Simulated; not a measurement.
```xyz
5
Lattice="3.8911 0.0000 0.0000 0.0000 3.8911 0.0000 0.0000 0.0000 3.8911" Properties=species:S:1:pos:R:3 pbc="T T T"
Sr    0.0000    0.0000    0.0000
Ti    1.9456    1.9456    1.9456
O     1.9456    0.0000    1.9456
O     1.9456    1.9456    0.0000
O     0.0000    1.9456    1.9456
```

Space group Pm-3m; a cell that goes back to a database of computed crystals (as listed there, or changed since), not necessarily the ambient phase; computed without spin polarisation.

Level of theory: DFT PBEsol, scalar-relativistic, plane waves, PAW.

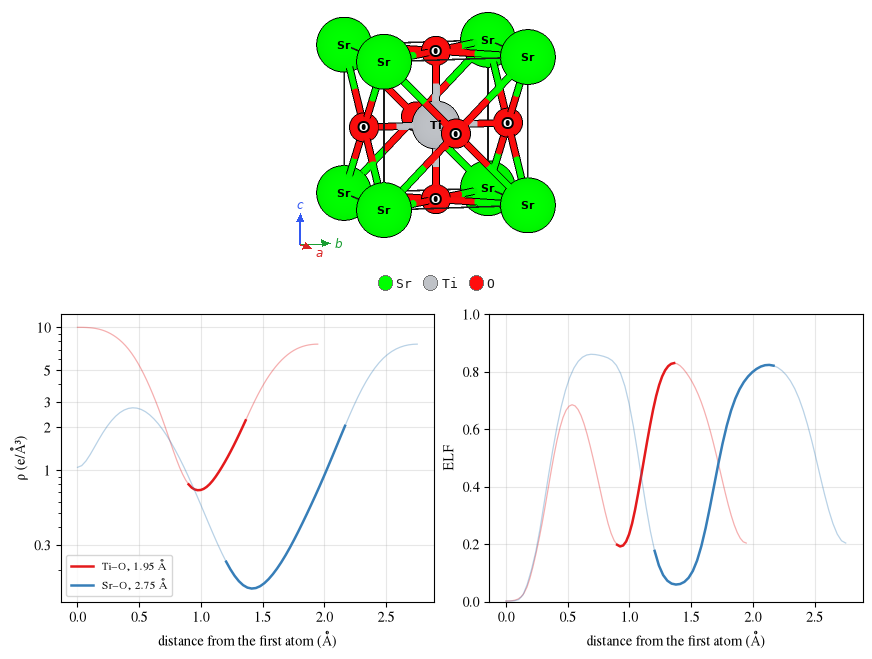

SrTiO₃. Valence pseudo-density and ELF along straight lines between neighbouring atoms. Thin, pale parts lie inside the atomic spheres. The structure is drawn too.

Core electrons are frozen (PAW), and the valence fields are smoothed inside the atomic spheres.

> What can be read from the curves?

Ti–O (1.95 Å): ρ at the midpoint is about 0.73 e/Å³; the ELF peaks at about 0.85 in the valence shell of O, 0.6 Å from its nucleus, and is about 0.20 at the midpoint (no shared electron pair shows on this line).
Sr–O (2.75 Å): ρ at the midpoint is about 0.15 e/Å³; the ELF is about 0.05 at the midpoint; a closed-shell, largely ionic contact.

Time and hardware: the PBEsol cell relaxation behind this (5 atoms in its input) took 3.1 s on 8 threads of Arm Neoverse V2, with a peak memory of 0.4 GiB. The command was `dft run input.yaml --threads 8 --pin off --max-ram 16384MiB --backend cpu --events-out ev --progress --plain --runs-dir out`. The host was shared, so the time is rough. The program was a development build.
